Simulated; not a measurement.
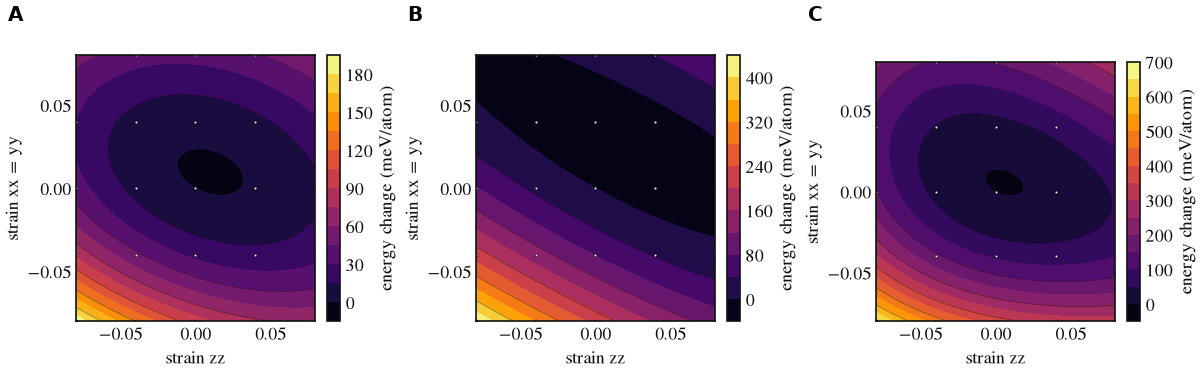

Each panel shows the map of the energy change over strain zz and strain xx = yy for one of these solids: BaZrO₃, Pm-3m (No. 221), 14.6 Å³/atom; CsI, Pm-3m (No. 221), 47.6 Å³/atom; Sc, Fm-3m (No. 225), 23.4 Å³/atom.

Calculation: biaxial strain in the xy plane and strain along z of a crystal, fractional coordinates fixed, by plane-wave density functional theory with PAW datasets, free energies less that of the undisturbed cell. Level: r2SCAN, no spin polarisation.

Match the panels to the solids.

A is CsI (energy change from 0 meV/atom to 193 meV/atom); B is Sc (energy change from −19 meV/atom to 437 meV/atom); C is BaZrO₃ (energy change from 0 meV/atom to 665 meV/atom).

For BaZrO₃, limits of the calculation: reference crystal is not relaxed.

For CsI, limits of the calculation: reference crystal is not relaxed.

For Sc, limits of the calculation: reference crystal is not relaxed.

Time and hardware: 75 of the runs behind this (r2SCAN single point) took 4.7 to 20 s of wall time each (median 10 s), on one thread of Arm Neoverse V1 or Arm Neoverse V2. The hosts were shared with other jobs. The program was a development build.
